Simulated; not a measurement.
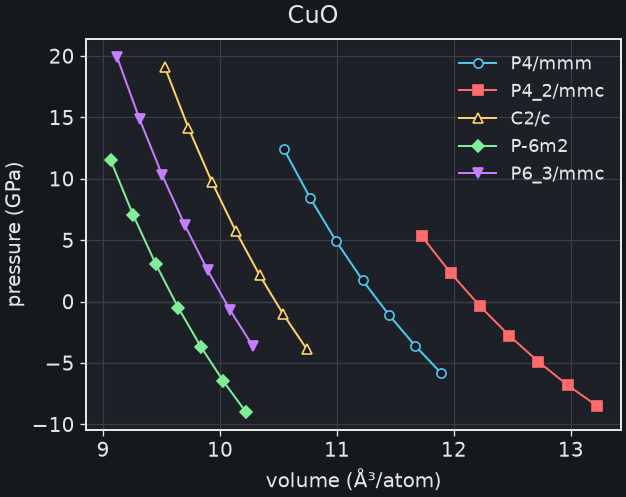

The picture above shows the pressure against volume, with one curve for each structure, for CuO.

Calculation: plane-wave DFT, no spin polarisation; energies at scaled volumes of the given cell, shape and fractions fixed, counted from the fit's minimum, third-order Birch-Murnaghan fit. Level: PBE.

occupations Fermi–Dirac; smearing width 0.05 eV; potentials built-in PAW; wave cutoff 420 eV; density cutoff 1680 eV.

Settings that differ: P4/mmm: k mesh 7×7×7; P4_2/mmc: k mesh 8×8×6; C2/c: k mesh 10×10×5; P-6m2: k mesh 11×11×10; P6_3/mmc: k mesh 10×10×6.

Q: Order the curves by fitted equilibrium volume, smallest first.

A: P-6m2 9.614, P6_3/mmc 10.043, C2/c 10.473, P4/mmm 11.355, P4_2/mmc 12.186 Å³/atom.

Q: For P4/mmm: what does the pressure do across the range?

A: It falls from 12.43 GPa at volume 10.54 Å³/atom to −5.83 GPa at 11.89 Å³/atom, and changes sign near 11.36 Å³/atom.

Q: For P4_2/mmc: how does the pressure vary with volume?

A: It falls from 5.33 GPa at volume 11.72 Å³/atom to −8.48 GPa at 13.22 Å³/atom, and changes sign near 12.19 Å³/atom.

Note: the atomic fractions, and in a volume scan the shape, are frozen while scaling, which makes layered, chain and framework solids too stiff.

Wall time of the runs: PBE single point (21 runs, 2 to 4 atoms), 0.62 to 1.9 s each on 2 threads; PBE equation of state (5 runs, 2 to 6 atoms), 13 to 42 s each on 1 to 2 threads. They ran on various AMD EPYC and Intel Xeon processors. The times give a sense of scale, and aren't a controlled comparison. The hosts were shared with other jobs. The program was a development build.
